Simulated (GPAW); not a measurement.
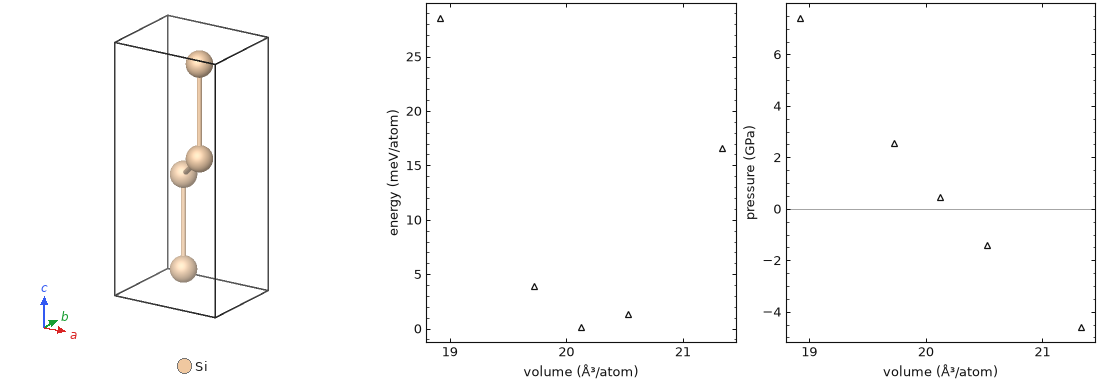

Plotted: energy and pressure against volume for Si, space group P6_3/mmc (No. 194). The conventional cell is drawn beside the plot.

Cell as given: a = 3.831 Å, b = 3.831 Å, c = 6.333 Å, α = 90.00°, β = 90.00°, γ = 120.00°; 4 atoms.

Computed with GPAW 26.7.0: PAW DFT in plane waves, on a grid or in atomic orbitals, no spin polarisation; energies at scaled volumes of the given cell, shape and fractions fixed, counted from the fit's minimum, third-order Birch-Murnaghan fit. Level: r2SCAN.

k mesh 7×7×4; occupations Fermi–Dirac; smearing width 0.05 eV; potentials GPAW PAW data sets (gpaw data 1.2.1); wave cutoff 600 eV; program settings basis pw.

The points at volume 19.32 Å³/atom and 20.93 Å³/atom are left out of the plot. What values does the calculation give there?

```tsv
volume (Å³/atom)	energy (meV/atom)	pressure (GPa)
19.32	13.17	4.85
20.93	6.97	-3.08
```

Caveats: the atomic fractions, and in a volume scan the shape, are frozen while scaling, which makes layered, chain and framework solids too stiff.

Run time: the r2SCAN equation of state behind this (4 atoms in its input) took 7.8 min of wall time on one thread of Arm Neoverse V2. The host was shared with other jobs, which can slow a run.
